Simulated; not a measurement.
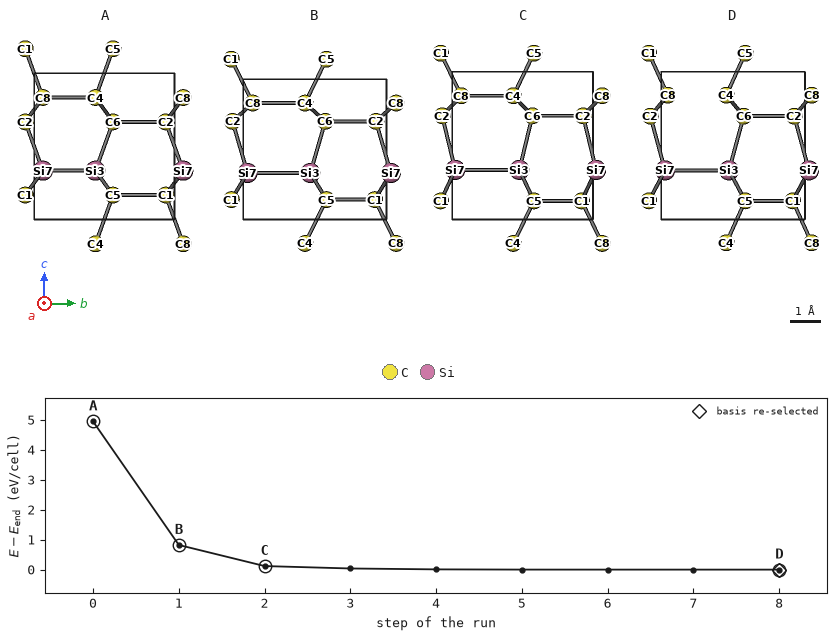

Frames of a relaxation of crystalline SiC3 (set up in Pmm2), marked on the history of the run. Style: ball-and-stick. Shown: the cell of the calculation, along the a axis.

Case: 6 of 8 Si sites taken by C, cell and atoms relaxed.

Theory: DFT r2SCAN, scalar-relativistic, plane waves, PAW. Settings: plane-wave cutoff 500 eV; k-point mesh 8 × 6 × 6; occupations gaussian; smearing width 0.02 eV; no spin polarisation; cell and atoms relaxed; force threshold 0.015 eV/Å; at most 60 steps.

> What happens along the run?

The largest moves relative to the cell, 0.23 Å, are those of C1 and C5. C5 goes along [0 1 −2]. Largest moves by element: C 0.23 Å, Si 0.17 Å. Cell: a 2.835 → 2.790 Å (−1.6 %), b 4.712 → 4.829 Å (+2.5 %), c 4.911 → 4.954 Å (+0.9 %). Volume +1.7 %. Among the contacts that change: Si3–Si7 1.764 → 2.146 Å, C4–C8 1.764 → 1.965 Å, C1–C8 1.741 → 1.543 Å, C1–C5 1.764 → 1.593 Å. Among the angles between lasting bonds that change: C5–Si3–C6 109.1° → 117.7°, Si3–C5–Si3 109.1° → 100.6°, C5–Si3–C5 109.1° → 100.6°. The space group stays Pmm2 (No. 25). Over 7 accepted moves (8 points after the start) the energy falls by 4.948 eV per cell of the calculation. The largest force component goes from 16 to 0.0026 eV/Å. The pressure goes from 25.64 to 0.00 GPa. At 1 point the geometry stayed and the basis and grid were re-selected for the new cell (energy shift of 0.2 meV per cell of the calculation at most each time). The run took 8 min on 1 thread of Intel(R) Xeon(R) Processor @ 2.50GHz (Skylake/Cascade Lake) (shared host), peak memory 0.56 GiB. Energy changes below include the shifts from bases selected anew. From step 0 to 1: C atoms move most (0.16 Å), volume −0.7 %, energy −4.125 eV per cell of the calculation. From step 1 to 2: C atoms move most (0.08 Å), volume +0.2 %, energy −0.704 eV per cell of the calculation. From step 2 to 8: C atoms move most (0.09 Å), volume +2.2 %, energy −0.119 eV per cell of the calculation.

| step | E − E(0), meV/atom | largest force component, eV/Å | pressure, GPa | volume, Å³/atom | note |
| --- | --- | --- | --- | --- | --- |
| 0 | 0.00 | 15.7916 | 25.64 | 8.201 |  |
| 1 | -515.68 | 1.8297 | 6.96 | 8.146 |  |
| 2 | -603.65 | 0.9289 | 2.53 | 8.162 |  |
| 3 | -613.77 | 0.4950 | 0.75 | 8.247 |  |
| 4 | -617.49 | 0.5095 | -0.38 | 8.323 |  |
| 5 | -618.40 | 0.1180 | 0.22 | 8.334 |  |
| 6 | -618.47 | 0.0401 | -0.04 | 8.340 |  |
| 7 | -618.49 | 0.0027 | 0.00 | 8.342 |  |
| 8 | -618.52 | 0.0026 | 0.00 | 8.342 | same geometry, new basis |
